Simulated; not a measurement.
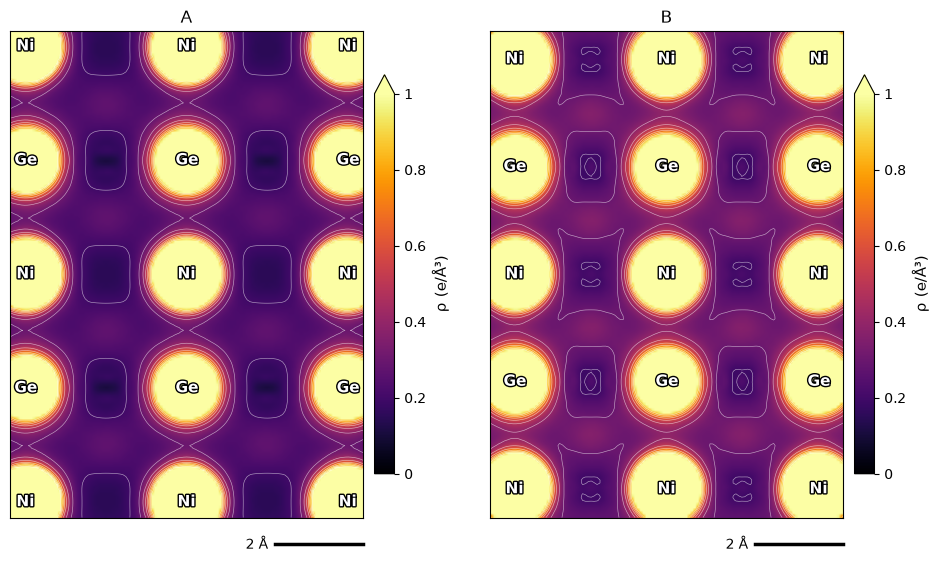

Ni$_{3}$Ge. The valence pseudo-density of two cells that differ in size, on the (101) plane of each (indices in the axes of the calculation cell), at one length scale and on one colour scale; one has 10.3 and the other 12.3 Å³ an atom.

Space group Pm-3m; a structure from a database of computed crystals, not necessarily the ambient phase; the program warned that a starting moment wasn't kept; spin-polarised, but the moments vanished.

All numbers below come from an electronic-structure code, DFT, LDA, PAW with the program's default frozen-core files, scalar-relativistic.

> Which panel shows the smaller cell, and what does the compression change?

Panel B is the smaller cell, by 16 % in volume. From the larger cell to the smaller, Ni–Ge goes from 2.59 to 2.45 Å, and the density at its midpoint from 0.3 to 0.39 e/Å³; the pressure goes from −25 to 7 GPa.

Time and hardware: of two timed runs behind this (inputs of 4 atoms), the shorter took 9.4 s of wall time and the longer 10 s, on 2 threads of Arm Neoverse V2. The hosts were shared, so the times are rough. The program was a development build.
